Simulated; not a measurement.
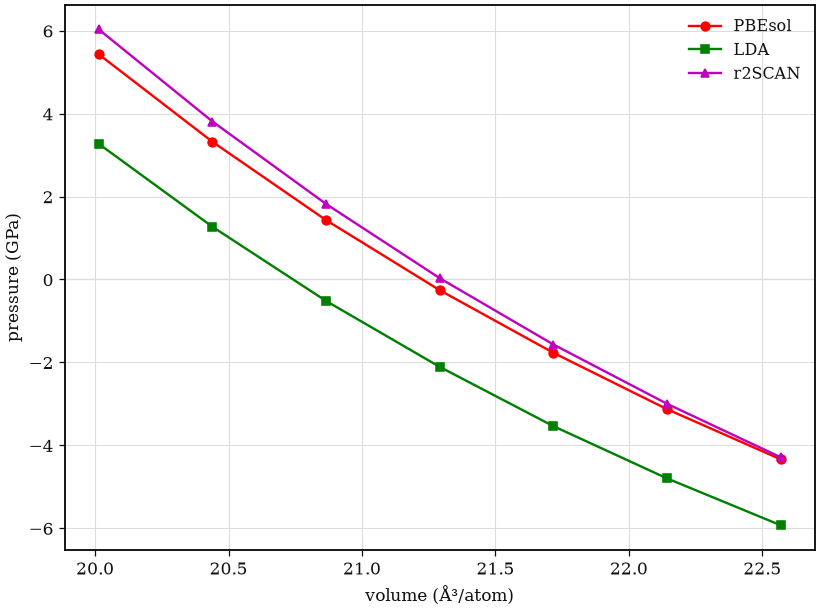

Plotted: pressure against volume, with one curve for each functional, for SiGe (space group P6_3mc).

Computed with an electronic-structure code: plane-wave DFT, no spin polarisation; energies at scaled volumes of the given cell, shape and fractions fixed, counted from the fit's minimum, third-order Birch-Murnaghan fit. All runs: no spin polarisation.

- k mesh: 8×8×4
- occupations: Fermi–Dirac
- smearing width: 0.05 eV
- potentials: built-in PAW

Settings that differ: PBEsol: density cutoff 1680 eV, wave cutoff 420 eV; LDA: density cutoff 1680 eV, wave cutoff 420 eV; r2SCAN: density cutoff 2000 eV, wave cutoff 500 eV.

**Order the curves by fitted equilibrium volume, smallest first.**

LDA 20.736, PBEsol 21.223, r2SCAN 21.300 Å³/atom.

**For PBEsol: how does the pressure vary with volume?**

It falls from 5.43 GPa at volume 20.01 Å³/atom to −4.34 GPa at 22.57 Å³/atom, and changes sign near 21.23 Å³/atom.

**For LDA: how does the pressure vary with volume?**

It falls from 3.27 GPa at volume 20.01 Å³/atom to −5.93 GPa at 22.57 Å³/atom, and changes sign near 20.74 Å³/atom.

**For r2SCAN: how does the pressure vary with volume?**

It falls from 6.03 GPa at volume 20.01 Å³/atom to −4.29 GPa at 22.57 Å³/atom, and changes sign near 21.30 Å³/atom.

Note: the atomic fractions, and in a volume scan the shape, are frozen while scaling, which makes layered, chain and framework solids too stiff.

Wall-clock times with 4 atoms in the input: PBEsol single point (7 runs), 2.8 to 4.9 s each; LDA single point (7 runs), 2.5 to 4.3 s each; r2SCAN single point (6 runs), 6 to 8.8 s each; LDA equation of state, 23 s; PBEsol equation of state, 24 s; r2SCAN equation of state, 46 s. They ran on one thread of Intel Xeon at 2.3 GHz. Each time covers all that its run computed. The hosts were shared, so the times are rough. The program was a development build.
